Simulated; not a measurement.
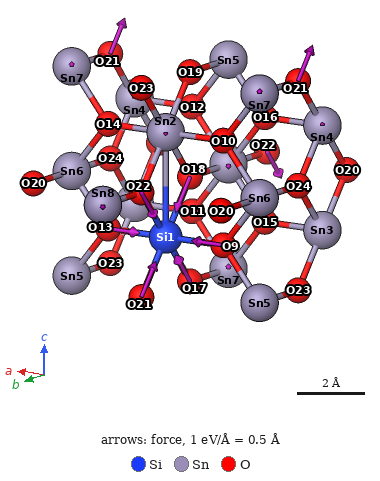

Starting geometry of a defect cell of composition SiSn7O16 with the computed forces as purple arrows. Style: ball-and-stick. Shown: the atoms within 5.0 Å of the atom that moves most (axes of the conventional cell (2 times the calculation's cell) (origin shifted)), from a free direction. Lengths and directions refer to the drawn axes.

All numbers below come from DFT PBE, scalar-relativistic, plane waves, PAW. Set-up: plane-wave cutoff 420 eV; k-point mesh 3 × 3 × 3; occupations gaussian; smearing width 0.02 eV; no spin polarisation; atoms relaxed in a fixed cell; force threshold 0.03 eV/Å; at most 40 steps.

What follows when this structure is relaxed?

Answer. It isn't relaxed: the largest force vector, on O atoms, is 2.54 eV/Å. The atoms end up moving mostly along the starting forces (cosine between the two patterns 0.90). The largest moves, 0.24 Å, are those of O17, O18, O21 and O22. O18 goes along [0 1 −1]. By element the largest moves are O 0.24 Å, Sn 0.09 Å. Si stays in place. The lattice vectors keep their values. Near-neighbour distances that change, for instance: Si1–O17 2.089 → 1.857 Å, Sn7–O17 2.093 → 2.198 Å, Si1–O13 2.093 → 1.992 Å, Si1–Sn2 3.238 → 3.145 Å. Bond angles that change, for instance: O18–Sn8–O22 180.0° → 170.3°, Sn2–O22–Sn8 129.2° → 120.1°, O18–Sn2–O22 78.4° → 70.0°. After 5 geometry steps the energy has fallen by 1.659 eV per cell of the calculation. Largest force component: 2 eV/Å at the start, 0.0083 eV/Å at the end. The run took 22 s on 8 threads of Arm Neoverse V2, on a shared host, peak memory 1.7 GiB.

Limits of the set-up: the periodic images lie only 6.8 Å apart, so the values are limited by the cell's size.
